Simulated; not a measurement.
Geometry relaxation, with input and output: SmZn15O16 (part 1 of 5)

The run: geometry relaxation of SmZn15O16 (defect cell, 32 atoms in the cell). Method and program: DFT PBE+U, scalar-relativistic, plane waves, PAW, Ueff = 7 eV on Sm f.

The structure derives from a Materials Project entry. The run did not end well. It belongs to a series of runs on one base structure; here: Sm_Zn, charge +0, atoms relaxed at the host's cell. Figures and captions count atoms from 1; the log counts them from 0 in places.

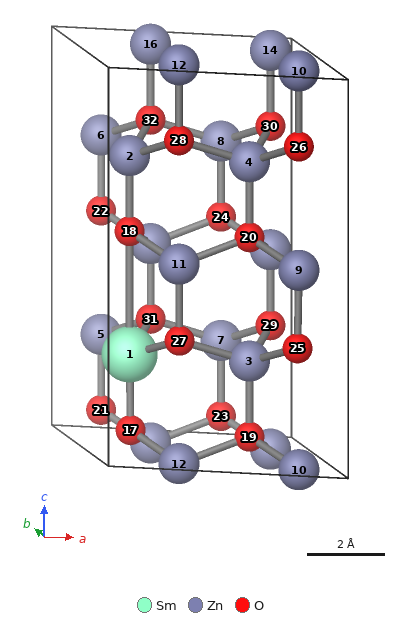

Fig. 1: The starting structure (ball-and-stick view of the cell of the calculation, seen slightly off an axis; atoms are numbered from 1 in the order of the input).

**Input file**
```yaml
crystal:
  lattice:
    - [6.558774886, -1.0e-10, 0.0]
    - [-3.2793874431, -5.680065669, 0.0]
    - [0.0, 0.0, -10.5863553027]
  atoms:
    - { symbol: Sm, position: [0.1679593674, 0.3382153086, 0.2508088571], spin: 6.0 }
    - { symbol: Zn, position: [0.1666666667, 0.3333333333, 0.7496989007] }
    - { symbol: Zn, position: [0.6666666667, 0.3333333333, 0.2496989007] }
    - { symbol: Zn, position: [0.6666666667, 0.3333333333, 0.7496989007] }
    - { symbol: Zn, position: [0.1666666667, 0.8333333333, 0.2496989007] }
    - { symbol: Zn, position: [0.1666666667, 0.8333333333, 0.7496989007] }
    - { symbol: Zn, position: [0.6666666667, 0.8333333333, 0.2496989007] }
    - { symbol: Zn, position: [0.6666666667, 0.8333333333, 0.7496989007] }
    - { symbol: Zn, position: [0.8333333333, 0.1666666667, 0.4996989007] }
    - { symbol: Zn, position: [0.8333333333, 0.1666666667, 0.9996989007] }
    - { symbol: Zn, position: [0.3333333333, 0.1666666667, 0.4996989007] }
    - { symbol: Zn, position: [0.3333333333, 0.1666666667, 0.9996989007] }
    - { symbol: Zn, position: [0.8333333333, 0.6666666667, 0.4996989007] }
    - { symbol: Zn, position: [0.8333333333, 0.6666666667, 0.9996989007] }
    - { symbol: Zn, position: [0.3333333333, 0.6666666667, 0.4996989007] }
    - { symbol: Zn, position: [0.3333333333, 0.6666666667, 0.9996989007] }
    - { symbol: O, position: [0.1696727118, 0.3277296556, 0.0618971475] }
    - { symbol: O, position: [0.1666666667, 0.3333333333, 0.5601460993] }
    - { symbol: O, position: [0.6666666667, 0.3333333333, 0.0601460993] }
    - { symbol: O, position: [0.6666666667, 0.3333333333, 0.5601460993] }
    - { symbol: O, position: [0.1666666667, 0.8333333333, 0.0601460993] }
    - { symbol: O, position: [0.1666666667, 0.8333333333, 0.5601460993] }
    - { symbol: O, position: [0.6666666667, 0.8333333333, 0.0601460993] }
    - { symbol: O, position: [0.6666666667, 0.8333333333, 0.5601460993] }
    - { symbol: O, position: [0.8260768499, 0.1603350103, 0.3043920184] }
    - { symbol: O, position: [0.8333333333, 0.1666666667, 0.8101460993] }
    - { symbol: O, position: [0.3381816522, 0.177557289, 0.306855287] }
    - { symbol: O, position: [0.3333333333, 0.1666666667, 0.8101460993] }
    - { symbol: O, position: [0.8333333333, 0.6666666667, 0.3101460993] }
    - { symbol: O, position: [0.8333333333, 0.6666666667, 0.8101460993] }
    - { symbol: O, position: [0.3338672187, 0.6670621874, 0.3109936042] }
    - { symbol: O, position: [0.3333333333, 0.6666666667, 0.8101460993] }
  host:
    lattice:
      - [3.279387443, 0.0, 0.0]
      - [-1.6396937215, 2.8400328345, 0.0]
      - [0.0, 0.0, 5.2931776513]
    atoms:
      - { symbol: Zn, position: [0.6666666667, 0.3333333333, 0.5006021986] }
      - { symbol: Zn, position: [0.3333333333, 0.6666666667, 0.0006021986] }
      - { symbol: O, position: [0.6666666667, 0.3333333333, 0.8797078014] }
      - { symbol: O, position: [0.3333333333, 0.6666666667, 0.3797078014] }
basis:
  ecutwfc: 420
  xc_grid: 2
kpoints:
  mp_grid: { grid: [3, 3, 2], shift: [0.0, 0.0, 0.5] }
hamiltonian:
  xc: pbe
  hubbard: { sites: [{ species: Sm, l: f, u_eff: 7.0 }] }
scf:
  occupations: { method: gaussian, width: 0.02 }
  lower_state_search: "off"
output:
  forces: true
  stress: false
  eigenvalues: true
  populations: true
  hubbard: { sites: [{ species: Sm, l: f }] }
  charged_corrections:
    defect_position: [0.16666667, 0.33333333, 0.2496989]
    epsilon: [[10.5641, 0.0, 0.0], [0.0, 10.5641, 0.0], [0.0, 0.0, 11.6128]]
  write_density: true
  write_potential: true
  elf: true
  volumetric_format: npy
magnetization:
  spin_polarized: true
relax:
  adjacent_minimum: "off"
  f_tol: 0.03
  max_steps: 40
checkpoint:
  read: start.run
  write: ck
  compress: false
  write_wavefunctions: false
  write_every: 100000
```

Launched with:
```bash
dft run input.yaml --threads 8 --pin off --max-ram 14336MiB --backend cpu --events-out ev --progress --plain --runs-dir out
```

**Output**
```
Sm: projections on atomic orbitals take those of the free atom [Kr 4d10] 4f6 5s2 5p6 5d0 6s2, of charge +0.00 (hamiltonian.pseudopotentials.projection_atoms); the dataset's partial waves leave at most 1.0e-3 of an orbital's norm unspanned inside its sphere
Zn: projections on atomic orbitals take those of the free atom [Ar] 3d10 4s2, of charge +0.00 (hamiltonian.pseudopotentials.projection_atoms); the dataset's partial waves leave at most 6.8e-7 of an orbital's norm unspanned inside its sphere
O: projections on atomic orbitals take those of the free atom [He] 2s2 2p4, of charge +0.00 (hamiltonian.pseudopotentials.projection_atoms); the dataset's partial waves leave at most 1.9e-8 of an orbital's norm unspanned inside its sphere
Engine: dft, aarch64-unknown-linux-gnu
Pseudopotentials: kind: paw
Pseudopotential: Sm, paw, valence charge 16, recommended cutoff 420 eV (normal), Sm.paw
Pseudopotential: Zn, paw, valence charge 12, recommended cutoff 420 eV (normal), Zn.paw
Pseudopotential: O, paw, valence charge 6, recommended cutoff 420 eV (normal), O.paw
Functional definition: PBE
  parameter kappa = 0.804
  parameter beta = 0.06672455060314922
  exchange = pbe_x(kappa = kappa, mu = beta*pi^2/3)
  correlation = pbe_c(beta = beta)
Crystal: 32 atoms, lattice volume = 394.387 Å³
Basis set: ecut = 420 eV, 7607 PW (Γ), exchange–correlation on 90×90×144 points (8 copies of the dense FFT grid, shifted against one another)
Bands: 181, of which v1, the nominal top of the filled ones, is band 146 counted from 1 (145 counted from 0)
Symmetry: 1 space group operations
Space group: P1 (ITA 1), of the structure as read, at distance tolerance 7.3e-5 Å
Magnetic group: BNS 1.1 (UNI 1), of the structure as read, at distance tolerance 7.3e-5 Å
k-points: 9 of 18 (time reversal used)
Non-local potential: Sm, projectors of the file, l = 0: 3, l = 1: 2, l = 2: 2, l = 3: 3
Non-local potential: Zn, projectors of the file, l = 0: 2, l = 1: 2, l = 2: 3, l = 3: 1
Non-local potential: O, projectors of the file, l = 0: 2, l = 1: 2, l = 2: 1
PAW form: soft (Blöchl's): semilocal exchange-correlation on the pseudo side does not see the compensation charge
PAW one-centre angular grid: Sm, 590 points (default); XC on 64 Gauss nodes
PAW one-centre angular grid: Zn, 590 points (default); XC on 64 Gauss nodes
PAW one-centre angular grid: O, 110 points (default); XC on 64 Gauss nodes
Initial density: read from a saved state, or passed on in memory by an earlier SCF of this step, an earlier step, the calling program or the single point that the run made first
Stability of the state it starts from, as read at its close in the collinear treatment: could not be told (lowest Ritz value 0.0062 of the free energy's curvature over one without interaction, by its minimisation under no symmetry); its run was given moments
Starting moments: Σ|m| = 6 μB on 1 of 32 sites; this step starts from the density that it was given
Initial wavefunctions: pseudopotential atomic-orbital guess
Functional: x = pbe(κ = 0.804, μ = 0.2195149727645171), c = pbe(β = 0.06672455060314922)
iter 1 solved again at ethr=2.00e-4 eV; its pass at ethr=3.10e-3 eV (dr2=5.85e-1 eV) is discarded
SCF iter   1: F=—  HF=-67113.976073 eV  |F-HF|=—  |Δ(HF+E_count)|=         —  Δρ=6.95e-3 (↑6.69e-3 ↓6.95e-3)  dr2=5.91e-1  dr2_m=4.08e-3  M=5.556 μB ∫|m|=5.723 μB  β_m=0.30  ethr=2.00e-4  ⟨swp⟩=2.3  Hψ=17592  notcnv=0
preconditioner: auto → Resta (q_TF=auto, 2.595 Å⁻¹)  ε∞=7.6  [insulator: Δε(μ)=0.104 eV  Ē_g=12.349 eV  σ=0.020 eV  W_gap=0.66  n_scr=110 (ndim 8)  ℏωp=31.8 eV  f_vac=0.040  D(μ)=11.09/eV (n_scr^D=84)  ε∞_Penn≈7.6]
spin=Collinear: Resta preconditioning applied to the charge; magnetization (m = ρ↑ − ρ↓) channel mixes plain (no charge-response kernel on spin).
SCF iter   2: F=—  HF=-67113.865283 eV  |F-HF|=—  |Δ(HF+E_count)|=   1.11e-1  Δρ=3.79e-3 (↑3.26e-3 ↓3.79e-3)  dr2=1.22e-1  dr2_m=2.14e-3  M=5.556 μB ∫|m|=5.709 μB  β_m=0.41  ethr=2.00e-4  ⟨swp⟩=2.4  Hψ=4237  notcnv=0
SCF iter   3: F=—  HF=-67113.846030 eV  |F-HF|=—  |Δ(HF+E_count)|=   1.93e-2  Δρ=1.75e-3 (↑1.45e-3 ↓1.75e-3)  dr2=1.83e-2  dr2_m=5.83e-4  M=5.556 μB ∫|m|=5.688 μB  β_m=0.63  ethr=4.19e-5  ⟨swp⟩=2.6  Hψ=4395  notcnv=0
SCF iter   4: F=—  HF=-67113.848702 eV  |F-HF|=—  |Δ(HF+E_count)|=   2.67e-3  Δρ=4.83e-4 (↑4.10e-4 ↓4.83e-4)  dr2=2.29e-3  dr2_m=4.17e-5  M=5.555 μB ∫|m|=5.669 μB  β_m=0.56  ethr=6.28e-6  ⟨swp⟩=2.9  Hψ=6238  notcnv=0  defer=184
SCF iter   5: F=—  HF=-67113.848497 eV  |F-HF|=—  |Δ(HF+E_count)|=   2.06e-4  Δρ=2.10e-4 (↑2.10e-4 ↓1.96e-4)  dr2=4.49e-4  dr2_m=1.82e-5  M=5.555 μB ∫|m|=5.666 μB  β_m=0.78  ethr=7.86e-7  ⟨swp⟩=2.0  Hψ=5604  notcnv=0  defer=184
SCF iter   6: F=—  HF=-67113.848911 eV  |F-HF|=—  |Δ(HF+E_count)|=   4.14e-4  Δρ=9.73e-5 (↑9.73e-5 ↓9.08e-5)  dr2=1.19e-4  dr2_m=8.09e-7  M=5.555 μB ∫|m|=5.665 μB  β_m=0.70  ethr=1.54e-7  ⟨swp⟩=2.0  Hψ=5455  notcnv=0  defer=186
SCF iter   7: F=—  HF=-67113.848932 eV  |F-HF|=—  |Δ(HF+E_count)|=   2.16e-5  Δρ=3.22e-5 (↑3.22e-5 ↓3.14e-5)  dr2=1.17e-5  dr2_m=3.30e-7  M=5.555 μB ∫|m|=5.665 μB  β_m=0.85  ethr=4.08e-8  ⟨swp⟩=2.0  Hψ=5376  notcnv=0  defer=186
SCF iter   8: F=—  HF=-67113.848914 eV  |F-HF|=—  |Δ(HF+E_count)|=   1.80e-5  Δρ=1.57e-5 (↑1.57e-5 ↓1.27e-5)  dr2=2.17e-6  dr2_m=1.43e-7  M=5.555 μB ∫|m|=5.665 μB  β_m=0.93  ethr=4.01e-9  ⟨swp⟩=2.0  Hψ=5389  notcnv=0  defer=186
SCF iter   9: F=—  HF=-67113.848924 eV  |F-HF|=—  |Δ(HF+E_count)|=   9.44e-6  Δρ=1.70e-5 (↑1.70e-5 ↓1.18e-5)  dr2=2.25e-6  dr2_m=1.29e-7  M=5.555 μB ∫|m|=5.665 μB  β_m=0.96  ethr=7.43e-10  ⟨swp⟩=2.1  Hψ=5394  notcnv=0  defer=186
SCF iter  10: F=—  HF=-67113.848931 eV  |F-HF|=—  |Δ(HF+E_count)|=   7.43e-6  Δρ=9.85e-6 (↑9.85e-6 ↓7.77e-6)  dr2=7.38e-7  dr2_m=4.41e-8  M=5.555 μB ∫|m|=5.665 μB  β_m=0.98  ethr=7.43e-10  ⟨swp⟩=2.2  Hψ=5424  notcnv=0  defer=186
SCF iter  11: F=—  HF=-67113.848937 eV  |F-HF|=—  |Δ(HF+E_count)|=   6.23e-6  Δρ=9.55e-6 (↑9.55e-6 ↓7.02e-6)  dr2=6.72e-7  dr2_m=3.26e-8  M=5.555 μB ∫|m|=5.665 μB  β_m=0.99  ethr=2.53e-10  ⟨swp⟩=2.5  Hψ=5502  notcnv=0  defer=186
SCF iter  12: F=—  HF=-67113.848947 eV  |F-HF|=—  |Δ(HF+E_count)|=   9.84e-6  Δρ=7.88e-6 (↑7.88e-6 ↓5.80e-6)  dr2=4.35e-7  dr2_m=2.01e-8  M=5.555 μB ∫|m|=5.665 μB  β_m=1.00  ethr=2.30e-10  ⟨swp⟩=3.0  Hψ=6412  notcnv=0  defer=186
SCF iter  13: F=—  HF=-67113.848952 eV  |F-HF|=—  |Δ(HF+E_count)|=   4.58e-6  Δρ=6.28e-6 (↑6.28e-6 ↓5.22e-6)  dr2=2.99e-7  dr2_m=1.40e-8  M=5.555 μB ∫|m|=5.665 μB  β_m=1.00  ethr=1.49e-10  ⟨swp⟩=2.6  Hψ=5594  notcnv=0  defer=186
SCF iter  14: F=—  HF=-67113.848956 eV  |F-HF|=—  |Δ(HF+E_count)|=   4.42e-6  Δρ=4.73e-6 (↑4.73e-6 ↓2.23e-6)  dr2=5.98e-8  dr2_m=1.54e-8  M=5.555 μB ∫|m|=5.665 μB  β_m=1.00  ethr=3.42e-11  ⟨swp⟩=11.2  Hψ=27539  notcnv=0
SCF iter  15: F=—  HF=-67113.848958 eV  |F-HF|=—  |Δ(HF+E_count)|=   1.27e-6  Δρ=4.48e-6 (↑4.48e-6 ↓2.32e-6)  dr2=6.52e-8  dr2_m=1.31e-8  M=5.555 μB ∫|m|=5.665 μB  β_m=1.00  ethr=2.05e-11  ⟨swp⟩=9.5  Hψ=22623  notcnv=0
SCF iter  16: F=—  HF=-67113.848960 eV  |F-HF|=—  |Δ(HF+E_count)|=   2.03e-6  Δρ=4.05e-6 (↑4.05e-6 ↓1.64e-6)  dr2=3.85e-8  dr2_m=1.23e-8  M=5.555 μB ∫|m|=5.665 μB  β_m=1.00  ethr=2.05e-11  ⟨swp⟩=9.1  Hψ=21390  notcnv=0
SCF iter  17: F=—  HF=-67113.848964 eV  |F-HF|=—  |Δ(HF+E_count)|=   4.30e-6  Δρ=3.73e-6 (↑3.73e-6 ↓9.63e-7)  dr2=1.94e-8  dr2_m=1.16e-8  M=5.555 μB ∫|m|=5.665 μB  β_m=1.00  ethr=1.32e-11  ⟨swp⟩=10.6  Hψ=24957  notcnv=0
SCF iter  18: F=—  HF=-67113.848970 eV  |F-HF|=—  |Δ(HF+E_count)|=   6.41e-6  Δρ=3.60e-6 (↑3.60e-6 ↓6.72e-7)  dr2=1.33e-8  dr2_m=1.12e-8  M=5.555 μB ∫|m|=5.665 μB  β_m=1.00  ethr=6.66e-12  ⟨swp⟩=10.6  Hψ=26600  notcnv=0
SCF iter  19: F=—  HF=-67113.848971 eV  |F-HF|=—  |Δ(HF+E_count)|=   1.09e-6  Δρ=3.57e-6 (↑3.57e-6 ↓5.38e-7)  dr2=1.02e-8  dr2_m=1.11e-8  M=5.555 μB ∫|m|=5.665 μB  β_m=1.00  ethr=4.56e-12  ⟨swp⟩=7.8  Hψ=19736  notcnv=0
SCF iter  20: F=—  HF=-67113.848975 eV  |F-HF|=—  |Δ(HF+E_count)|=   3.33e-6  Δρ=3.54e-6 (↑3.54e-6 ↓1.95e-7)  dr2=7.46e-9  dr2_m=1.11e-8  M=5.555 μB ∫|m|=5.665 μB  β_m=1.00  ethr=3.48e-12  ⟨swp⟩=8.9  Hψ=21368  notcnv=0
SCF iter  21: F=—  HF=-67113.848978 eV  |F-HF|=—  |Δ(HF+E_count)|=   3.72e-6  Δρ=3.51e-6 (↑3.51e-6 ↓1.61e-7)  dr2=6.75e-9  dr2_m=1.10e-8  M=5.555 μB ∫|m|=5.665 μB  β_m=1.00  ethr=2.56e-12  ⟨swp⟩=9.4  Hψ=22094  notcnv=0
SCF iter  22: F=—  HF=-67113.848981 eV  |F-HF|=—  |Δ(HF+E_count)|=   2.42e-6  Δρ=3.51e-6 (↑3.51e-6 ↓1.12e-7)  dr2=6.61e-9  dr2_m=1.10e-8  M=5.555 μB ∫|m|=5.665 μB  β_m=1.00  ethr=2.31e-12  ⟨swp⟩=8.3  Hψ=20471  notcnv=0
SCF iter  23: F=—  HF=-67113.848982 eV  |F-HF|=—  |Δ(HF+E_count)|=   8.35e-7  Δρ=3.51e-6 (↑3.51e-6 ↓1.33e-7)  dr2=6.64e-9  dr2_m=1.10e-8  M=5.555 μB ∫|m|=5.665 μB  β_m=1.00  ethr=2.26e-12  ⟨swp⟩=6.9  Hψ=17453  notcnv=0
SCF iter  24: F=—  HF=-67113.848981 eV  |F-HF|=—  |Δ(HF+E_count)|=   2.03e-7  Δρ=3.51e-6 (↑3.51e-6 ↓1.80e-7)  dr2=6.76e-9  dr2_m=1.10e-8  M=5.555 μB ∫|m|=5.665 μB  β_m=1.00  ethr=2.26e-12  ⟨swp⟩=6.1  Hψ=15880  notcnv=0
SCF iter  25: F=—  HF=-67113.848978 eV  |F-HF|=—  |Δ(HF+E_count)|=   3.50e-6  Δρ=3.52e-6 (↑3.52e-6 ↓2.40e-7)  dr2=7.11e-9  dr2_m=1.11e-8  M=5.555 μB ∫|m|=5.665 μB  β_m=1.00  ethr=2.26e-12  ⟨swp⟩=8.7  Hψ=21161  notcnv=0
SCF iter  26: F=—  HF=-67113.848977 eV  |F-HF|=—  |Δ(HF+E_count)|=   1.31e-6  Δρ=3.53e-6 (↑3.53e-6 ↓1.88e-7)  dr2=7.07e-9  dr2_m=1.11e-8  M=5.555 μB ∫|m|=5.665 μB  β_m=1.00  ethr=2.26e-12  ⟨swp⟩=7.8  Hψ=19069  notcnv=0
SCF iter  27: F=—  HF=-67113.848974 eV  |F-HF|=—  |Δ(HF+E_count)|=   2.33e-6  Δρ=3.54e-6 (↑3.54e-6 ↓1.94e-7)  dr2=7.04e-9  dr2_m=1.12e-8  M=5.555 μB ∫|m|=5.665 μB  β_m=1.00  ethr=2.26e-12  ⟨swp⟩=8.4  Hψ=20462  notcnv=0
SCF iter  28: F=—  HF=-67113.848975 eV  |F-HF|=—  |Δ(HF+E_count)|=   3.73e-7  Δρ=3.56e-6 (↑3.56e-6 ↓4.31e-7)  dr2=8.48e-9  dr2_m=1.12e-8  M=5.555 μB ∫|m|=5.665 μB  β_m=1.00  ethr=2.26e-12  ⟨swp⟩=7.4  Hψ=19168  notcnv=0
SCF iter  29: F=—  HF=-67113.848973 eV  |F-HF|=—  |Δ(HF+E_count)|=   1.64e-6  Δρ=3.59e-6 (↑3.59e-6 ↓5.36e-7)  dr2=1.11e-8  dr2_m=1.14e-8  M=5.555 μB ∫|m|=5.665 μB  β_m=1.00  ethr=2.26e-12  ⟨swp⟩=9.2  Hψ=21384  notcnv=0
SCF iter  30: F=—  HF=-67113.848974 eV  |F-HF|=—  |Δ(HF+E_count)|=   1.22e-6  Δρ=3.58e-6 (↑3.58e-6 ↓5.61e-7)  dr2=1.19e-8  dr2_m=1.14e-8  M=5.555 μB ∫|m|=5.665 μB  β_m=1.00  ethr=2.26e-12  ⟨swp⟩=10.4  Hψ=25223  notcnv=0
SCF iter  31: F=—  HF=-67113.848975 eV  |F-HF|=—  |Δ(HF+E_count)|=   9.00e-7  Δρ=3.64e-6 (↑3.64e-6 ↓8.96e-7)  dr2=1.73e-8  dr2_m=1.17e-8  M=5.555 μB ∫|m|=5.665 μB  β_m=1.00  ethr=2.26e-12  ⟨swp⟩=11.1  Hψ=29436  notcnv=0
SCF iter  32: F=—  HF=-67113.848972 eV  |F-HF|=—  |Δ(HF+E_count)|=   2.96e-6  Δρ=3.77e-6 (↑3.77e-6 ↓1.24e-6)  dr2=2.67e-8  dr2_m=1.22e-8  M=5.555 μB ∫|m|=5.665 μB  β_m=1.00  ethr=2.26e-12  ⟨swp⟩=11.2  Hψ=28936  notcnv=0
SCF iter  33: F=—  HF=-67113.848972 eV  |F-HF|=—  |Δ(HF+E_count)|=   6.15e-7  Δρ=3.62e-6 (↑3.62e-6 ↓6.77e-7)  dr2=1.46e-8  dr2_m=1.23e-8  M=5.555 μB ∫|m|=5.665 μB  β_m=1.00  ethr=2.26e-12  ⟨swp⟩=11.1  Hψ=28719  notcnv=0
SCF iter  34: F=—  HF=-67113.848973 eV  |F-HF|=—  |Δ(HF+E_count)|=   1.47e-6  Δρ=3.61e-6 (↑3.61e-6 ↓1.40e-6)  dr2=2.57e-8  dr2_m=1.06e-8  M=5.555 μB ∫|m|=5.665 μB  β_m=1.00  ethr=2.26e-12  ⟨swp⟩=10.9  Hψ=27198  notcnv=0
SCF iter  35: F=—  HF=-67113.848971 eV  |F-HF|=—  |Δ(HF+E_count)|=   2.51e-6  Δρ=3.27e-6 (↑3.27e-6 ↓1.40e-6)  dr2=3.30e-8  dr2_m=8.19e-9  M=5.555 μB ∫|m|=5.665 μB  β_m=1.00  ethr=2.26e-12  ⟨swp⟩=11.3  Hψ=26354  notcnv=0
SCF iter  36: F=—  HF=-67113.848974 eV  |F-HF|=—  |Δ(HF+E_count)|=   3.08e-6  Δρ=3.13e-6 (↑3.13e-6 ↓1.59e-6)  dr2=3.00e-8  dr2_m=6.52e-9  M=5.555 μB ∫|m|=5.665 μB  β_m=1.00  ethr=2.26e-12  ⟨swp⟩=11.6  Hψ=28095  notcnv=0
SCF iter  37: F=—  HF=-67113.848979 eV  |F-HF|=—  |Δ(HF+E_count)|=   5.77e-6  Δρ=2.78e-6 (↑2.78e-6 ↓7.86e-7)  dr2=1.06e-8  dr2_m=6.26e-9  M=5.555 μB ∫|m|=5.665 μB  β_m=1.00  ethr=2.26e-12  ⟨swp⟩=11.4  Hψ=26357  notcnv=0
SCF iter  38: F=—  HF=-67113.848976 eV  |F-HF|=—  |Δ(HF+E_count)|=   2.97e-6  Δρ=2.76e-6 (↑2.76e-6 ↓8.63e-7)  dr2=1.16e-8  dr2_m=6.12e-9  M=5.555 μB ∫|m|=5.665 μB  β_m=1.00  ethr=2.26e-12  ⟨swp⟩=10.6  Hψ=26960  notcnv=0
SCF iter  39: F=—  HF=-67113.848977 eV  |F-HF|=—  |Δ(HF+E_count)|=   3.68e-7  Δρ=2.59e-6 (↑2.59e-6 ↓2.71e-7)  dr2=4.29e-9  dr2_m=5.87e-9  M=5.555 μB ∫|m|=5.665 μB  β_m=1.00  ethr=2.26e-12  ⟨swp⟩=8.8  Hψ=21327  notcnv=0
SCF iter  40: F=—  HF=-67113.848977 eV  |F-HF|=—  |Δ(HF+E_count)|=   6.65e-7  Δρ=2.58e-6 (↑2.58e-6 ↓3.54e-7)  dr2=4.95e-9  dr2_m=5.75e-9  M=5.555 μB ∫|m|=5.665 μB  β_m=1.00  ethr=1.47e-12  ⟨swp⟩=10.2  Hψ=23432  notcnv=0
SCF iter  41: F=—  HF=-67113.848977 eV  |F-HF|=—  |Δ(HF+E_count)|=   1.06e-7  Δρ=2.55e-6 (↑2.55e-6 ↓2.01e-7)  dr2=3.76e-9  dr2_m=5.65e-9  M=5.555 μB ∫|m|=5.665 μB  β_m=1.00  ethr=1.47e-12  ⟨swp⟩=7.8  Hψ=19438  notcnv=0
SCF iter  42: F=—  HF=-67113.848978 eV  |F-HF|=—  |Δ(HF+E_count)|=   7.41e-7  Δρ=2.55e-6 (↑2.55e-6 ↓2.31e-7)  dr2=3.87e-9  dr2_m=5.64e-9  M=5.555 μB ∫|m|=5.665 μB  β_m=1.00  ethr=1.29e-12  ⟨swp⟩=8.1  Hψ=20172  notcnv=0
SCF iter  43: F=—  HF=-67113.848979 eV  |F-HF|=—  |Δ(HF+E_count)|=   1.13e-6  Δρ=2.55e-6 (↑2.55e-6 ↓1.88e-7)  dr2=3.46e-9  dr2_m=5.65e-9  M=5.555 μB ∫|m|=5.665 μB  β_m=1.00  ethr=1.29e-12  ⟨swp⟩=7.9  Hψ=19371  notcnv=0
SCF iter  44: F=—  HF=-67113.848980 eV  |F-HF|=—  |Δ(HF+E_count)|=   2.64e-7  Δρ=2.55e-6 (↑2.55e-6 ↓1.31e-7)  dr2=3.34e-9  dr2_m=5.67e-9  M=5.555 μB ∫|m|=5.665 μB  β_m=1.00  ethr=1.18e-12  ⟨swp⟩=6.9  Hψ=17540  notcnv=0
```

Timing: the PBE+U relaxation behind this (32 atoms in its input) was stopped at its time limit after 28 min of wall time on 8 threads of Arm Neoverse V2, with a peak memory of 5.4 GiB. The machine was shared with other jobs. The program was a development build.
